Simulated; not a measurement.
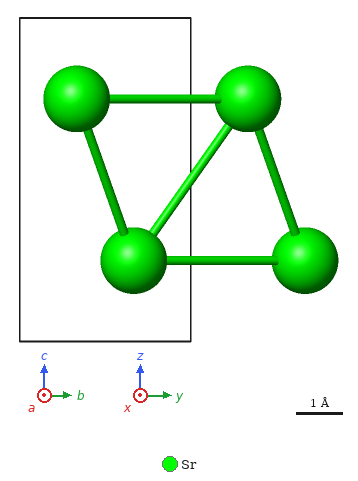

A scan of crystalline Sr (P6_3/mmc): the cell is strained along z alone, with the atoms kept at their fractional coordinates. x, y and z are the Cartesian axes of the input. The picture shows the reference cell. The picture is a ball-and-stick view of the cell of the calculation, repeated 2 × 2 × 1 with one cell outlined, seen along the a axis.

These are results of an electronic-structure code, DFT PBEsol, scalar-relativistic, plane waves, PAW, not measurements. Set-up: plane-wave cutoff 420 eV; k-point mesh 12 × 12 × 8; occupations gaussian; smearing width 0.15 eV; no spin polarisation. Energies (free energies at the smearing named) are counted from the cell as listed in its source, which wasn't relaxed.

```
CELL_PARAMETERS angstrom
4.31000 0.00000 0.00000
-2.15500 3.73257 0.00000
0.00000 0.00000 7.05000
ATOMIC_POSITIONS crystal
Sr 0.33333 0.66667 0.25000
Sr 0.66667 0.33333 0.75000
```

**Predict the energy profile (the strain: −0.0200, −0.0150, −0.0100, −0.0050, 0.0000, 0.0050, 0.0100, 0.0150, 0.0175, 0.0200).**

```
 strain  ΔE (meV/atom)
−0.0200           −4.2
−0.0150           −3.5
−0.0100           −2.5
−0.0050           −1.4
 0.0000            0.0
 0.0050            1.6
 0.0100            3.3
 0.0150            5.3
 0.0175            6.3
 0.0200            7.4
```

The lowest computed point lies at the strain −0.02 (−4.2 meV/atom). The energy is still falling at the end of the range, so the minimum along this coordinate lies there or beyond. The unrelaxed reference is under a pressure of −0.9 GPa, which tilts the curve. The distortion keeps the space group P6_3/mmc. At the strain −0.02 the cell of the drawing goes c 7.050 → 6.909 Å.

As a plot:

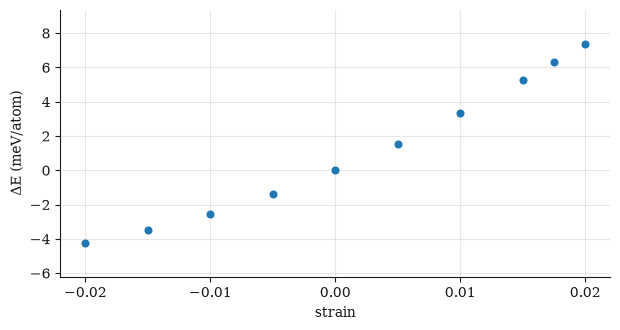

Cost: 10 of the runs behind this (PBEsol single point; inputs of 2 atoms) took 6.8 to 11 s of wall time each (median 7.6 s), on one thread of Arm Neoverse V1. Launch command: `dft run input.yaml --threads 1 --pin off --max-ram 2560MiB --backend cpu --events-out ev --progress --plain --runs-dir out`. The hosts were shared with other jobs. The program was a development build.
